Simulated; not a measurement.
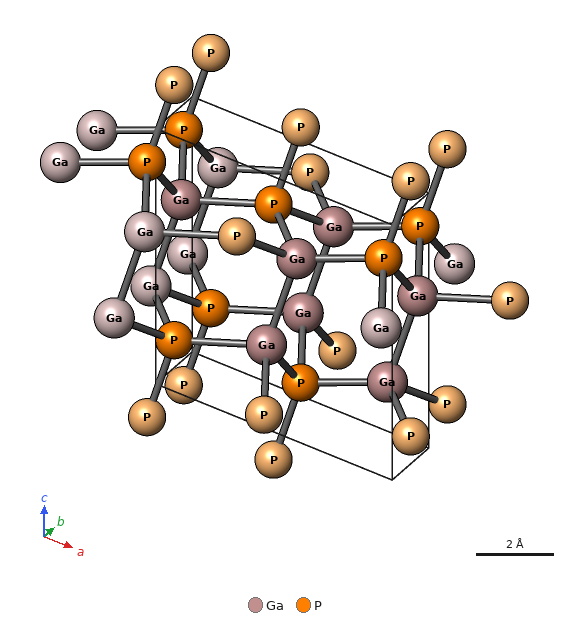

Figure 1. The input geometry (ball-and-stick view of the cell of the calculation, set on other vectors, seen slightly off an axis; neighbours outside the cell are drawn fainter). Near neighbours in the crystal (not all of them lie inside the picture): Ga has 1 Ga at 2.49 Å and 3 P at 2.33 to 2.48 Å; P has 3 Ga at 2.33 to 2.48 Å and 1 P at 2.22 Å.

## GaP: single-point calculation

System: GaP (P2₁/m, 8 atoms in the cell).
Method: DFT, PBE, plane waves, PAW, no spin polarisation.

The structure derives from a Materials Project entry. Some settings of this run were made unusual or wrong on purpose.

## Input
```yaml
crystal:
  lattice:
    - [-1.9422824023, 3.3641318034, 0.0]
    - [-5.8268472068, -3.3641318034, 0.0]
    - [1.9422824023, 1.1213772678, 6.4350460282]
  atoms:
    - { symbol: Ga, position: [0.5, 0.9024606557, 0.2843126396] }
    - { symbol: Ga, position: [0.0, 0.4687092249, 0.329197002] }
    - { symbol: Ga, position: [0.5, 0.0312907751, 0.670802998] }
    - { symbol: Ga, position: [0.0, 0.5975393443, 0.7156873604] }
    - { symbol: P, position: [0.5, 0.536113362, 0.1442050176] }
    - { symbol: P, position: [0.0, 0.0788974414, 0.2008273926] }
    - { symbol: P, position: [0.5, 0.4211025586, 0.7991726074] }
    - { symbol: P, position: [0.0, 0.963886638, 0.8557949824] }
basis:
  ecutwfc: 420
kpoints:
  mp_grid: { grid: [1, 1, 1] }
hamiltonian:
  xc: pbe
scf:
  occupations: { method: gaussian, width: 0.05 }
  max_iter: 75
output:
  forces: true
  eigenvalues: true
  stress: true
```

Hardware: 2 threads of Intel Xeon @ 2.50GHz (Skylake/Cascade Lake), 192 GiB of memory available, shared host.

Command:
```bash
dft run input.yaml --threads 2 --pin off --max-ram 5120MiB --backend cpu --events-out ev --progress --plain --runs-dir out
```

## The program's output
```
Engine: dft, x86_64-unknown-linux-gnu
Pseudopotentials: kind: paw
Pseudopotential: Ga, paw, valence charge 13, recommended cutoff 420 eV (normal), Ga.paw
Pseudopotential: P, paw, valence charge 5, recommended cutoff 420 eV (normal), P.paw
Functional definition: PBE
  parameter kappa = 0.804
  parameter beta = 0.06672455060314922
  exchange = pbe_x(kappa = kappa, mu = beta*pi^2/3)
  correlation = pbe_c(beta = beta)
Crystal: 8 atoms, lattice volume = 168.189 Å³
Basis set: ecut = 420 eV, 3299 PW (Γ), exchange–correlation on 54×90×96 points (8 copies of the dense FFT grid, shifted against one another)
Bands: 44, of which v1, the nominal top of the filled ones, is band 36 counted from 1 (35 counted from 0)
Symmetry: 4 space group operations
Space group: P21/m (ITA 11), of the structure as read, at distance tolerance 5.5e-5 Å
k-points: 1
Non-local potential: Ga, projectors of the file, l = 0: 2, l = 1: 2, l = 2: 3, l = 3: 1
Non-local potential: P, projectors of the file, l = 0: 2, l = 1: 2, l = 2: 2
PAW form: soft (Blöchl's): semilocal exchange-correlation on the pseudo side does not see the compensation charge
PAW one-centre angular grid: Ga, 590 points (default); XC on 64 Gauss nodes
PAW one-centre angular grid: P, 110 points (default); XC on 64 Gauss nodes
Initial density: superposition of atomic densities (neutral atoms: chi_scale 0, normalization atom), corrected by the library's trained network
Initial wavefunctions: pseudopotential atomic-orbital guess
Functional: x = pbe(κ = 0.804, μ = 0.2195149727645171), c = pbe(β = 0.06672455060314922)
SCF iter   1: F=—  HF=-18139.890469 eV  |F-HF|=—  |Δ(HF+E_count)|=         —  Δρ=3.11e-2  dr2=2.14e0  ethr=1.77e-3  ⟨swp⟩=7.0  Hψ=180  notcnv=0
preconditioner: auto → Resta (q_TF=auto, 2.369 Å⁻¹)  ε∞=4.8  [insulator: Δε(μ)=0.781 eV  Ē_g=12.385 eV  σ=0.050 eV  W_gap=1.00  n_scr=36 (ndim 8)  ℏωp=24.3 eV  f_vac=0.009  D(μ)=0.00/eV (n_scr^D=0)  ε∞_Penn≈4.8]
SCF iter   2: F=—  HF=-18139.458787 eV  |F-HF|=—  |Δ(HF+E_count)|=   4.32e-1  Δρ=1.57e-2  dr2=4.19e-1  ethr=1.77e-3  ⟨swp⟩=3.0  Hψ=70  notcnv=0  defer=3
SCF iter   3: F=—  HF=-18139.431159 eV  |F-HF|=—  |Δ(HF+E_count)|=   2.76e-2  Δρ=4.39e-3  dr2=3.94e-2  ethr=5.81e-4  ⟨swp⟩=2.0  Hψ=54  notcnv=0  defer=3
SCF iter   4: F=—  HF=-18139.447864 eV  |F-HF|=—  |Δ(HF+E_count)|=   1.67e-2  Δρ=1.85e-3  dr2=7.00e-3  ethr=5.47e-5  ⟨swp⟩=3.0  Hψ=83  notcnv=0  defer=1
automatic band count: iteration 4 solves 42 bands in place of 44: the levels show a gap, and the empty bands left out lie too high to hold charge; the band table lists the bands solved (type scf.n_extra_bands for more)
SCF iter   5: F=—  HF=-18139.446638 eV  |F-HF|=—  |Δ(HF+E_count)|=   1.23e-3  Δρ=7.72e-4  dr2=9.39e-4  ethr=9.72e-6  ⟨swp⟩=2.0  Hψ=82  notcnv=0  defer=1
SCF iter   6: F=—  HF=-18139.447448 eV  |F-HF|=—  |Δ(HF+E_count)|=   8.10e-4  Δρ=2.48e-4  dr2=1.18e-4  ethr=1.30e-6  ⟨swp⟩=2.0  Hψ=77  notcnv=0  defer=1
SCF iter   7: F=—  HF=-18139.447588 eV  |F-HF|=—  |Δ(HF+E_count)|=   1.40e-4  Δρ=6.75e-5  dr2=6.70e-6  ethr=1.64e-7  ⟨swp⟩=2.0  Hψ=77  notcnv=0  defer=1
SCF iter   8: F=—  HF=-18139.447593 eV  |F-HF|=—  |Δ(HF+E_count)|=   5.01e-6  Δρ=3.40e-5  dr2=1.85e-6  ethr=9.31e-9  ⟨swp⟩=2.0  Hψ=78  notcnv=0  defer=1
SCF iter   9: F=—  HF=-18139.447594 eV  |F-HF|=—  |Δ(HF+E_count)|=   1.14e-6  Δρ=1.17e-5  dr2=2.56e-7  ethr=2.57e-9  ⟨swp⟩=2.0  Hψ=77  notcnv=0  defer=1
SCF iter  10: F=-18139.447595 eV  HF=-18139.447595 eV  |F-HF|=2.97e-8  |Δ(HF+E_count)|=   4.97e-7  Δρ=3.22e-6  dr2=2.42e-8  ethr=1.39e-10  ⟨swp⟩=13.0  Hψ=197  notcnv=0
SCF 1 converged in 10 iterations: F = -18139.447595 eV  dr2 = 2.42e-8
  greatest PAW one-centre occupation: 0.995 electrons in one spin orbital (limit 2), on the Ga atom at site 3 (counted from 0), in its partial waves of l = 2
```

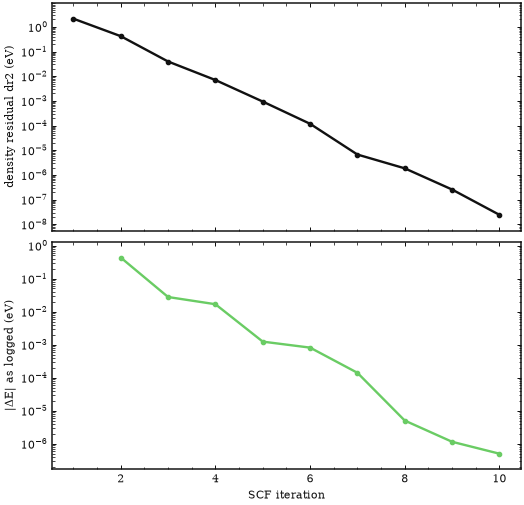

Figure 2. Convergence of the self-consistent field: density residual dr2 and size of the energy change against the SCF iteration. The residual falls at every step.

```
SCF converged after 10 iterations
Free energy (F): -18139.447595 eV
Harris-Foulkes:  -18139.447595 eV  (|F-HF|=2.97e-8)
Internal energy: -18139.447595 eV  (E = F + TS)
E sigma→0 (E₀):  -18139.447595 eV
Fermi energy:    7.880968 eV
--- Per-component energies (eV) ---
  E_band       = -232.462430
  E_kinetic    = 769.717184
  E_local      = -9086.436400  (includes V_loc(G=0)·N_el)
  E_nonlocal   = 1844.943156
  E_hartree    = 4207.832501
  E_xc         = -521.809255
  E_vxc        = -474.618919  (∫ρ·V_xc dr)
  E_paw        = -10248.147169  (= ΣΔE_a)
  E_vpaw       = -1701.731752  (= ΣTr[D̂ρ^β])
  E_aug_tail   = -0.000413  (compensation charges beyond the density's cutoff)
  E_ewald      = -5105.547199
  E_smearing   = -0.000000  (= −TS)
  E_closure    = -0.000000  (closes the sum)
  Σ components = -18139.447595   (vs F -18139.447595, Δ=0.00e0)
--- Forces (eV/Å), atoms counted from 1 ---
  atom   1  Ga     0.08900405     0.05138651     0.46679674
  atom   2  Ga     0.30119294     0.17389382    -0.28351638
  atom   3  Ga    -0.30119294    -0.17389382     0.28351638
  atom   4  Ga    -0.08900405    -0.05138651    -0.46679674
  atom   5  P      0.12645989     0.07301165    -1.37639036
  atom   6  P     -0.13048078    -0.07533311    -0.19893776
  atom   7  P      0.13048078     0.07533311     0.19893776
  atom   8  P     -0.12645989    -0.07301165     1.37639036
  max |Σ_I F_I| component: 5.55e-17 eV/Å
--- Stress (GPa, compression-positive) ---
       10.084680      -6.204322       1.020528
       -6.204322      17.248814       0.589202
        1.020527       0.589202       6.058638
  P = ⅓ Tr σ = 11.1307 GPa (111.307 kbar)
--- Band table (eV) ---
  k-point 0: bands = ["-8.0492", "-8.0250", "-7.9699", "-7.9692", "-7.9109", "-7.9011", "-7.9006", "-7.8989", "-7.8771", "-7.8499", "-7.8065", "-7.8031", "-7.7704", "-7.7572", "-7.7513", "-7.7181", "-7.6576", "-7.6483", "-7.6473", "-7.6148", "-5.6107", "-4.0999", "-2.9781", "-1.5512", "-0.0278", "0.1102", "0.5091", "3.6482", "4.3570", "5.6800", "5.7979", "6.2930", "6.5754", "6.6641", "7.3392", "7.5889", "8.1730", "8.3389", "8.4907", "8.7318", "8.8113", "10.1734"]
```

## Outcome

- outcome: converged
- space group (tolerance 0.01 Å): P2₁/m (11)
- electrons treated: 72
- free energy: −18139.4476 eV
- Fermi energy: 7.881 eV
- gap on the k-point mesh: 0.58 eV
- pressure: 11.13 GPa
- largest force (length of the vector): 1.384 eV/Å
- wall time: 1.6 s (CPU time 2.5 s)
- peak memory: 0.38 GiB

The input was spoiled on purpose: one k-point for a small cell (`kpoints.mp_grid.grid`). One point cannot sample the zone of a small cell. The program still converged; that alone doesn't make its numbers results for the intended system.
